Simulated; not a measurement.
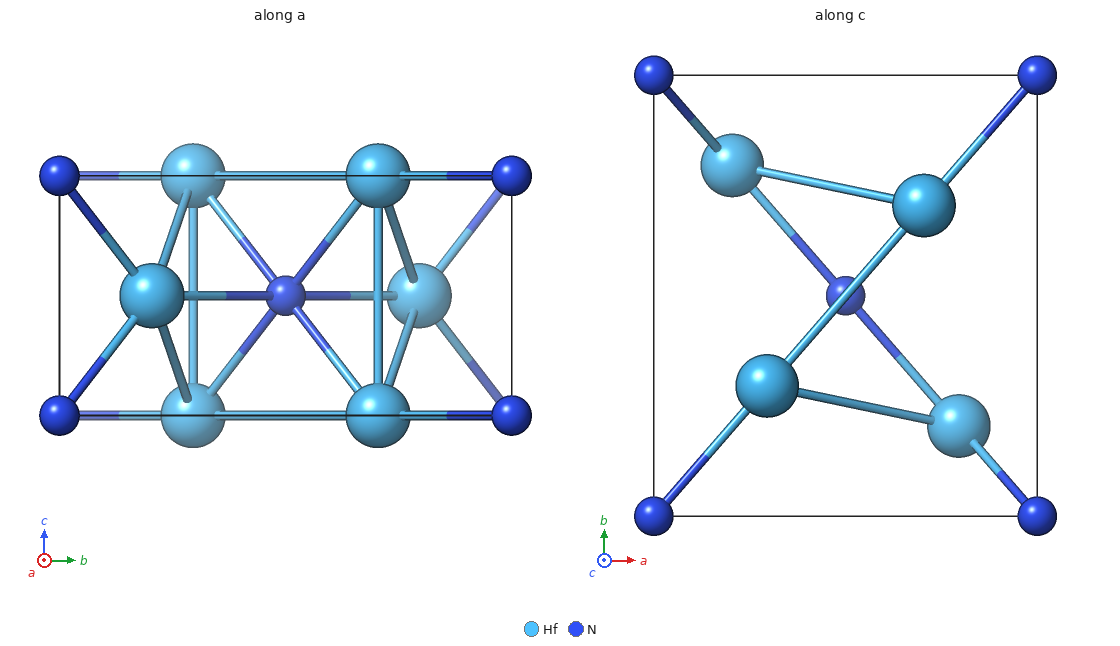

View along the a axis and along the c axis, drawn as a ball-and-stick model. The box is the simulation cell; atoms on or close to its faces, edges and corners are drawn wherever they repeat.

Input deck:
```yaml
crystal:
  lattice:
    - [5.2955389254, 0.0, 0.0]
    - [0.0, 6.0898697642, 0.0]
    - [0.0, 0.0, 3.2274489825]
  atoms:
    - { symbol: Hf, position: [0.2954633019, 0.2954633019, 0.0] }
    - { symbol: Hf, position: [0.7045366981, 0.7045366981, 0.0] }
    - { symbol: Hf, position: [0.7954633019, 0.2045366981, 0.5] }
    - { symbol: Hf, position: [0.2045366981, 0.7954633019, 0.5] }
    - { symbol: "N", position: [0.0, 0.0, 0.0] }
    - { symbol: "N", position: [0.5, 0.5, 0.5] }
basis:
  ecutwfc: 420
kpoints:
  mp_grid: { grid: [10, 10, 14] }
hamiltonian:
  xc: pbesol
scf:
  occupations: { method: gaussian, width: 0.15 }
output:
  forces: true
  stress: true
  eigenvalues: true
```
Run as:
```sh
dft run input.yaml --threads 1 --pin off --max-ram 2560MiB --backend cpu --events-out ev --progress --plain --runs-dir out
```

Run with an electronic-structure code, DFT PBEsol, scalar-relativistic, plane waves, PAW and these settings: plane-wave cutoff 420 eV, k-grid 10×10×14, Gaussian smearing of 0.15 eV, no spin polarisation.

Question: Classify it as metallic or gapped, with the value.

Answer: No gap: in this calculation bands cross the Fermi level.

Question: State the hydrostatic pressure.

Answer: The computed pressure is -19.5 GPa (stretched: it would shrink). The stress isn't hydrostatic: its largest component is 32.0 GPa in size.

The model was built from a structure listed in the Materials Project. The cell was then strained or its atoms displaced on purpose. It went into a calculation with the program.

At this level of theory the run's own cell isn't at rest (stretched, at -19 GPa and forces up to 0.6 eV/Å), so its distances can differ from those at equilibrium, the more so the softer the solid.

Run time: the PBEsol single point behind this (6 atoms in its input) took 35 s (wall time) on one thread of AMD EPYC 9R45 (Zen 5), with a peak memory of 1.5 GiB. The host was shared, so the time is rough. The program was a development build.
